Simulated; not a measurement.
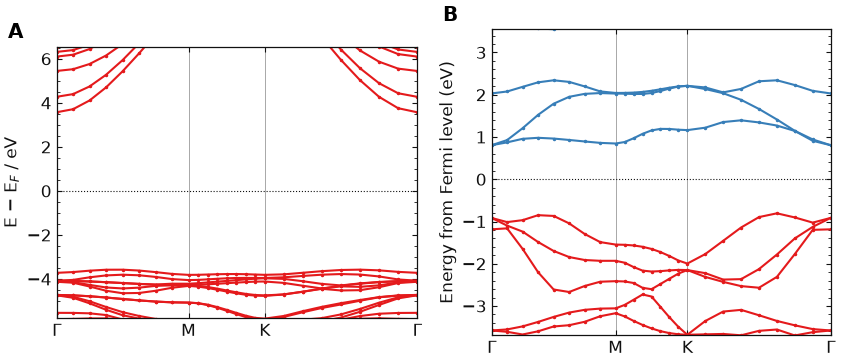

Two computed band structures (energies from the Fermi level, put mid-gap where there is a gap).

Question: Match each plot to its system.
1. ZrS2 (slab), 3 atoms in the cell, biaxial strain +0.070, atoms relaxed; PBE+D3(BJ), the program
2. MgF2 (slab), 6 atoms in the cell, 1T type, bilayer, upper layer shifted by (0.5, 0); PBE+D3(BJ), the program

Answer: A is 2 (MgF2: gap 7.1 eV, path Γ–M–K–Γ); B is 1 (ZrS2: gap 1.6 eV, path Γ–M–K–Γ).

Cost: of two timed runs behind this (PBE+D3(BJ) relaxation; inputs of 3 to 6 atoms), the shorter took 37 s of wall time and the longer 2.6 min, on one thread (processor not recorded). The program was a development build.
